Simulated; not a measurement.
## Electronic structure of Bi2SO2 in real space

The calculation's input:

```
crystal:
  lattice:
    - [3.87729595, 0.0, 0.0]
    - [0.0, 11.96368844, 0.0]
    - [0.0, 0.0, 3.84260289]
  atoms:
    - { symbol: Bi, position: [0.4193374, 0.85612083, 0.5] }
    - { symbol: Bi, position: [0.5806626, 0.14387917, 0.5] }
    - { symbol: Bi, position: [0.9193374, 0.64387917, 0.0] }
    - { symbol: Bi, position: [0.0806626, 0.35612083, 0.0] }
    - { symbol: S, position: [0.0, 0.0, 0.0] }
    - { symbol: S, position: [0.5, 0.5, 0.5] }
    - { symbol: O, position: [0.44099725, 0.74910853, 0.0] }
    - { symbol: O, position: [0.55900275, 0.25089147, 0.0] }
    - { symbol: O, position: [0.94099725, 0.75089147, 0.5] }
    - { symbol: O, position: [0.05900275, 0.24910853, 0.5] }
basis:
  ecutwfc: 500
kpoints:
  mp_grid: { grid: [8, 4, 8] }
hamiltonian:
  xc: r2scan
scf:
  occupations: { method: gaussian, width: 0.02 }
output:
  forces: true
  stress: true
  eigenvalues: true
  write_density: true
  write_potential: true
  elf: true
  volumetric_format: npy
relax:
  adjacent_minimum: "off"
  f_tol: 0.01
  max_steps: 40
```

Run with:

```sh
dft run input.yaml --threads 2 --pin off --max-ram 5120MiB --backend cpu --events-out ev --progress --plain --runs-dir out
```

Below, planes, directions and counts refer to the conventional cell (a = 3.88 Å, b = 11.96 Å, c = 3.84 Å, α = 90.00°, β = 90.00°, γ = 90.00°).

The fields are those of the run's last geometry, not of the input's.

Space group Pnnm; a cell that goes back to a database of computed crystals (as listed there, or changed since), not necessarily the ambient phase.

Level of theory: DFT r2SCAN, scalar-relativistic, plane waves, PAW.

In a PAW calculation such maps are meaningful between the atoms, not at the nuclei.

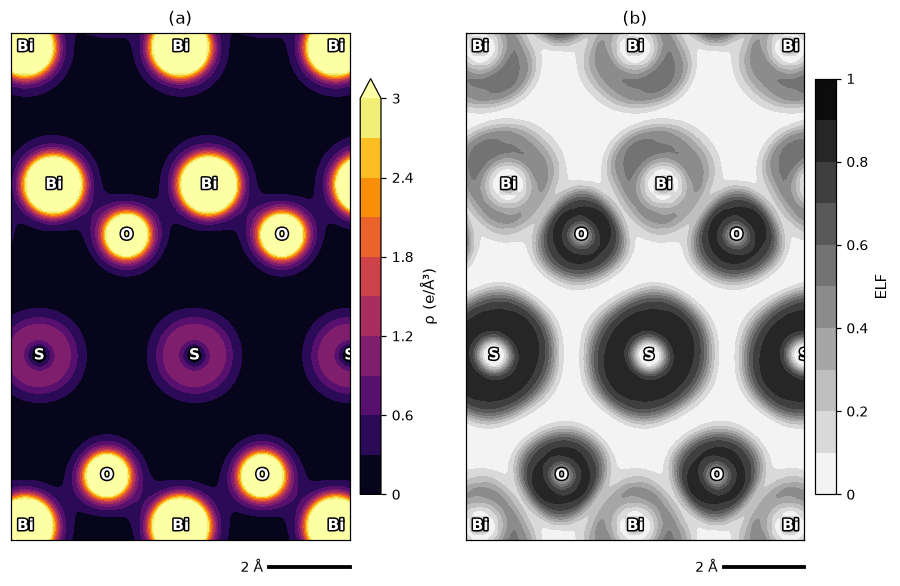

Figure 1. (a) valence electron density; (b) electron localisation function on the (001) plane of the conventional cell.

Interpret the plot.

Atoms in the plane: Bi, S and O. Bi–O (2.22 Å): ρ at the midpoint is about 0.57 e/Å³; the ELF peaks at about 0.80 in the valence shell of O, 0.6 Å from its nucleus, and drops to about 0.25 between the two atoms (no localised pair shows between them). Bi–O (2.40 Å): the density is about 0.4 e/Å³ at the midpoint; the ELF peaks at about 0.85 in the valence shell of O, 0.6 Å from its nucleus, and drops to about 0.20 between the two atoms; no localised pair shows between them. Between the atoms the lowest density in this plane is 0.03 e/Å³. The features right at Bi lie inside the PAW spheres, where the map follows smoothed inner orbitals and isn't to be read closely.

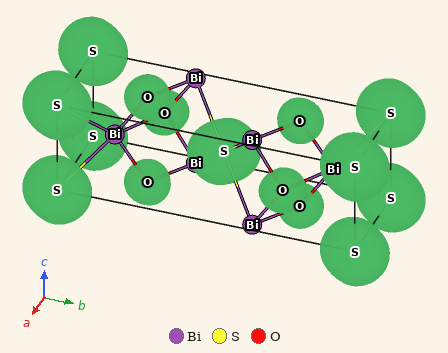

Figure 2. Isosurface of the electron localisation function at 0.65 (green), seen at an oblique angle. Only the valence region is drawn (cores and ρ < 0.01 e/Å³ removed). Sticks mark near contacts.

What do the ELF domains correspond to?

The surface consists of four regions wrapped around O (the valence shell of each) and two regions wrapped around S (the valence shell of each), counted in one cell of 10 atoms. Any copies at cell faces, edges or corners count once. Along the contacts the grid gives the following. Bi–S (3.03 Å): the ELF peaks at about 0.85 in the valence shell of S, 0.8 Å from its nucleus, and drops to about 0.25 between the two atoms.

Does the calculation make it a metal, or give it a gap?

It is gapped, with a Kohn–Sham gap of 1.2 eV at the computed k-points, an upper bound to the gap of this method.

Cost: the r2SCAN relaxation behind this (10 atoms in its input) took 2.1 min of wall time on 2 threads of Intel Xeon 6975P-C (Granite Rapids), with a peak memory of 1.6 GiB. The host was shared with other jobs. The program was a development build.
